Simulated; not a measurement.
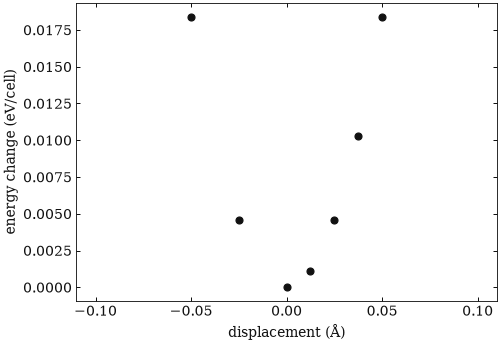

The plot gives the computed energy change against displacement for ZnO, space group P6_3mc (No. 186).

Structure:
```yaml
crystal:
  lattice:
    - [3.24940, 0.00000, 0.00000]
    - [-1.62470, 2.81406, 0.00000]
    - [0.00000, 0.00000, 5.20380]
  atoms:
    - { symbol: Zn, position: [0.33333, 0.66667, 0.00000] }
    - { symbol: Zn, position: [0.66667, 0.33333, 0.50000] }
    - { symbol: O, position: [0.33333, 0.66667, 0.38210] }
    - { symbol: O, position: [0.66667, 0.33333, 0.88210] }
```

Computed with an electronic-structure code: all atoms of one element of a crystal moved along a line, all else fixed, by plane-wave density functional theory with PAW datasets, free energies less that of the undisturbed cell; scalar-relativistic. Level: PBE, no spin polarisation.

| setting | value |
| --- | --- |
| wave cutoff | 420 eV |
| k mesh | 12×12×6 |
| occupations | Gaussian |
| smearing width | 0.05 eV |
| k shift | (0, 0, 0) (mesh steps) |
| start | as given |
| moved element | O |
| direction | (0.7071, −0.7071, 0) (Cartesian unit vector) |

The points at displacement −0.075, −0.025, 0.05 and 0.1 follow from computed ones by symmetry.

The points at displacement −0.1000 Å, −0.0750 Å, 0.0625 Å, 0.0750 Å, 0.0875 Å and 0.1000 Å are left out of the plot. What values does the calculation give there?

```json
{"displacement (Å)": "-0.1000", "energy change (eV/cell)": "0.0745"}
{"displacement (Å)": "-0.0750", "energy change (eV/cell)": "0.0416"}
{"displacement (Å)": "0.0625", "energy change (eV/cell)": "0.0288"}
{"displacement (Å)": "0.0750", "energy change (eV/cell)": "0.0416"}
{"displacement (Å)": "0.0875", "energy change (eV/cell)": "0.0569"}
{"displacement (Å)": "0.1000", "energy change (eV/cell)": "0.0745"}
```

Note: reference crystal is not relaxed.

Timing: 9 of the runs behind this (PBE single point; inputs of 4 atoms) took 9.7 to 23 s of wall time each (median 18 s), on one thread of AMD EPYC 7R43 (Zen 3) or Intel Xeon 6975P-C (Granite Rapids). Launch command: `dft run input.yaml --threads 1 --pin off --max-ram 2560MiB --backend cpu --events-out ev --progress --plain --runs-dir out`. The hosts were shared, and the program was a development build.
